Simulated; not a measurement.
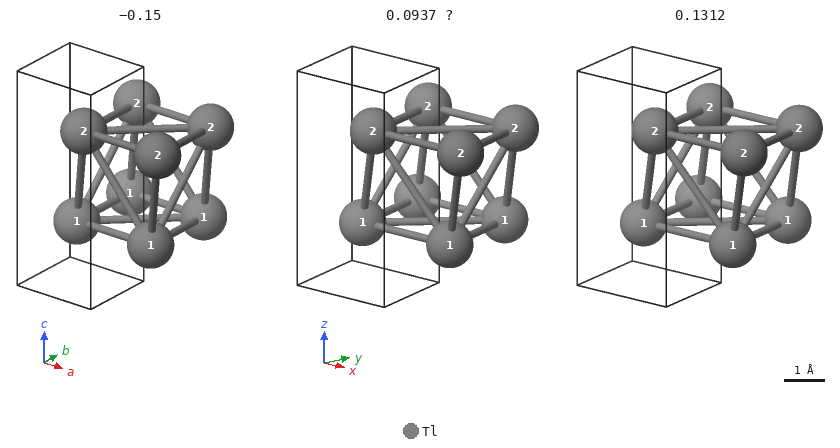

Energy scan for a crystal of Tl (P6_3/mmc), in which the cell is strained in shear in the xy plane, with the atoms kept at their fractional coordinates. x, y and z are the Cartesian axes of the input. Style: ball-and-stick. Shown: the cell of the calculation, repeated 2 × 2 × 1 with one cell outlined, slightly off an axis.

Method: DFT PBE, scalar-relativistic, plane waves, PAW. Settings: plane-wave cutoff 420 eV; k-point mesh 18 × 18 × 10; occupations gaussian; smearing width 0.15 eV; no spin polarisation. Energies (free energies at the smearing named) are counted from the cell as listed in its source, which wasn't relaxed.

```csv
engineering shear strain,energy change (meV/atom)
−0.1500,23.4
−0.0750,5.3
0.0000,0.0
0.0187,0.3
0.0375,1.2
0.0562,2.8
0.0937,?
0.1125,12.8
0.1312,17.7
```

> One row is withheld. What is its energy?

A straight line between the two neighbours gives 9.5 meV/atom. A cubic through the four nearest rows (0.0375, 0.0562, 0.1125, 0.1312) gives, with Lagrange weights, (−0.2012)(1.2) + (0.5018)(2.8) + (1.0009)(12.8) + (−0.3015)(17.7) = 8.6 meV/atom. The calculation gives 8.7 meV/atom, so the cubic is 0.1 meV/atom too low and the straight line 0.8 meV/atom too high, as the curve bends upwards here.

The whole profile:

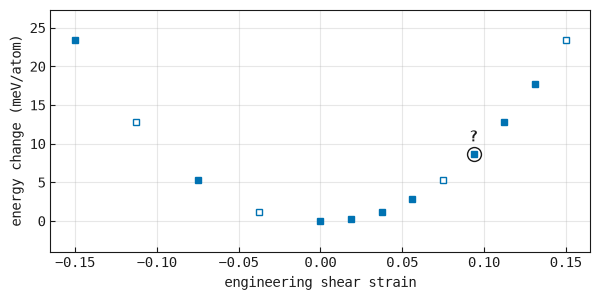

Time and hardware: 9 of the runs behind this (PBE single point; inputs of 2 atoms) took 10 to 23 s of wall time each (median 17 s), on one thread of Arm Neoverse V1 or Intel Xeon 6975P-C (Granite Rapids). Launch command: `dft run input.yaml --threads 1 --pin off --max-ram 2560MiB --backend cpu --events-out ev --progress --plain --runs-dir out`. The hosts were shared, so the times are rough. The program was a development build.
